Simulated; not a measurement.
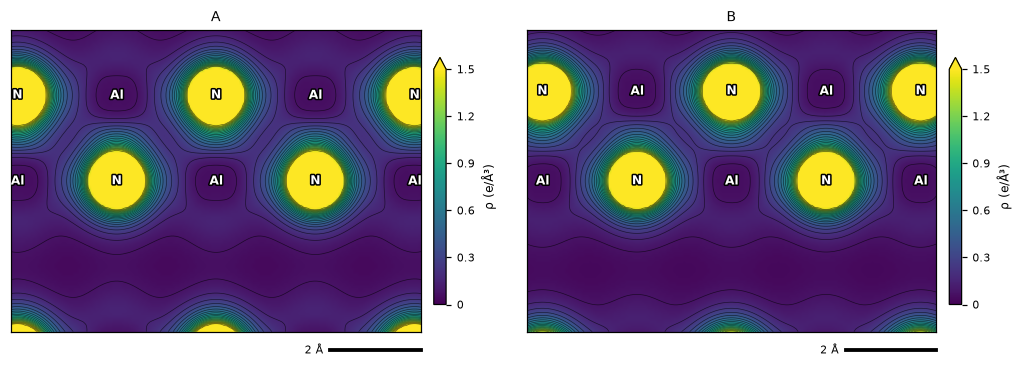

AlN. The valence pseudo-density of two cells that differ in size and shape, on the (110) plane of each (indices in the axes of the calculation cell), at one length scale and on one colour scale; one has 10.2 and the other 10.7 Å³ an atom.

Theory: DFT PBEsol, scalar-relativistic, plane waves, PAW.

The density is the valence pseudo-density of a PAW calculation; it isn't the true density close to the nuclei.

Question: Which is the denser cell? Describe the effect of the change.

Answer: Panel A is the smaller cell, by 4 % in volume. From the larger cell to the smaller, the shortest Al–N contact goes from 1.99 to 1.90 Å, and the density at its midpoint from 0.57 to 0.67 e/Å³; the pressure goes from −17 to −7 GPa.

Cost: of two timed runs behind this (PBEsol single point; inputs of 4 atoms), the shorter took 0.78 s of wall time and the longer 0.84 s, on one thread of AMD EPYC 9R45 (Zen 5). The hosts were shared, and the program was a development build.
